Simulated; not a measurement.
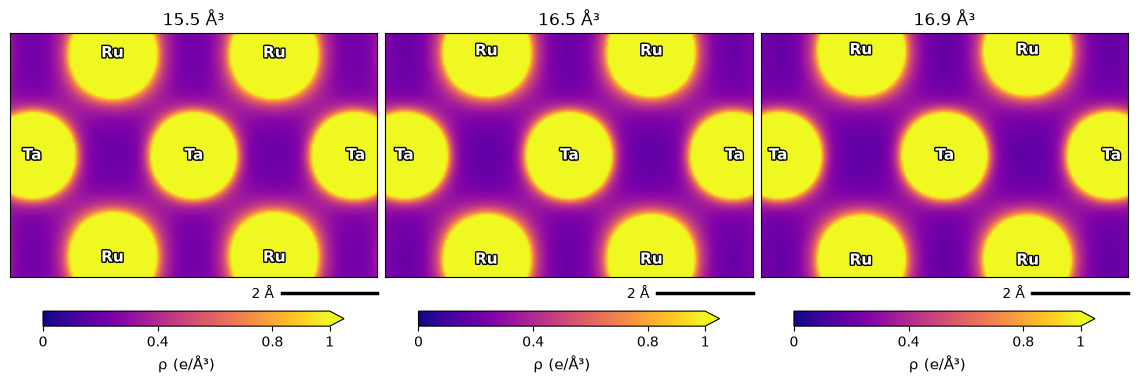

TaRu. The valence pseudo-density of cells scaled evenly to different volumes (given per atom above each panel), on the (110) plane of each (indices in the axes of the cell below), at one length scale and on one colour scale.

Computed without spin polarisation.

Computed with an electronic-structure code, DFT PBE, scalar-relativistic, plane waves, PAW.

The density is the valence pseudo-density of a PAW calculation; it isn't the true density close to the nuclei.

The largest cell:

```
Ta Ru
1.0
     3.11487    0.00000    0.00000
     0.00000    3.11487    0.00000
     0.00000    0.00000    3.49289
Ta Ru
1 1
Direct
  0.50000 0.50000 0.50000
  0.00000 0.00000 0.00000
```

| volume (Å³/atom) | Ta–Ru contact in the plane (Å) | ρ at its midpoint (e/Å³) | pressure (GPa) | 
| --- | --- | --- | --- |
| 15.51 | 2.729 | 0.370 | 8.2 | 
| 15.99 | 2.757 | ? | ? | 
| 16.47 | 2.784 | 0.341 | −7.0 | 
| 16.94 | 2.811 | 0.327 | −13.0 | 

Question: Estimate the missing row, and compare with the calculation.

Answer: Over the known rows ln ρ falls by 1.50 per Å of Ta–Ru distance (a least-squares line), which gives 0.355 e/Å³ at 2.757 Å; the calculation gives 0.355 e/Å³. For the pressure, a straight line in volume between the neighbouring rows gives 0.6 GPa; the calculation gives 0.0, lower because pressure rises ever faster on compression.

Wall times with 2 atoms in the input: PBE fixed-volume relaxation (3 runs), 23 to 43 s each; PBE cell relaxation, 65 s. They ran on one thread of Arm Neoverse V1. Launch command: `dft run input.yaml --threads 1 --pin off --max-ram 2560MiB --backend cpu --events-out ev --progress --plain --runs-dir out`. The times give a sense of scale, and aren't a controlled comparison. The hosts were shared, and the program was a development build.
